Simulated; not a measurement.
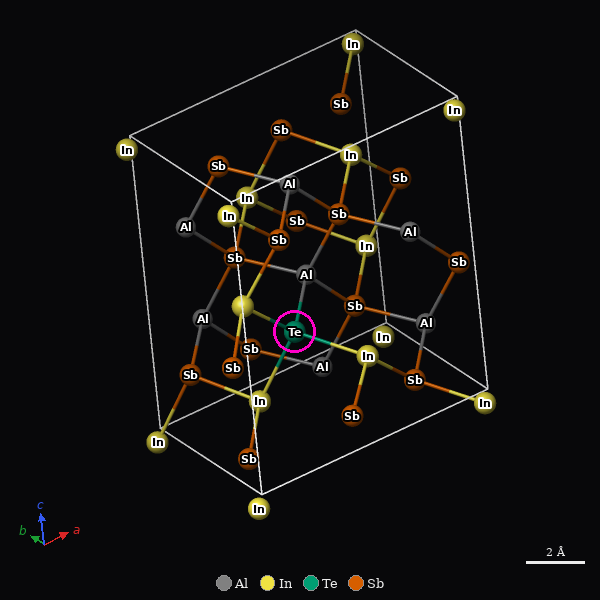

View slightly off an axis, drawn as a ball-and-stick model. Lines trace the edges of the supercell. The host is AlInSb$_{2}$, in a cell of 28 sites, and the cell is neutral. A ring marks the defect's site.

Which defect is modelled here, and what are its neighbours?

Answer. Tellurium on an antimony site (a substitutional impurity). It is bonded to three In and one Al in a distorted tetrahedral arrangement (about 2.9 Å to In, 2.7 Å to Al).

Theory: DFT PBE, scalar-relativistic, plane waves, PAW. Numerical settings: E_cut = 420 eV, a 2×2×2 sampling of the Brillouin zone, Gaussian smearing of 0.02 eV, collinear spins.

Does the calculation give a net moment?

Answer. No net moment.

The atoms were relaxed in the host's cell with the program, DFT PBE, scalar-relativistic, plane waves, PAW.

Time and hardware: the PBE relaxation behind this (28 atoms in its input) needed 4.8 min of wall time on 4 threads of Intel Xeon Platinum 8259CL (Skylake/Cascade Lake), with a peak memory of 3.5 GiB. The machine was shared, so the time is rough. The program was a development build.
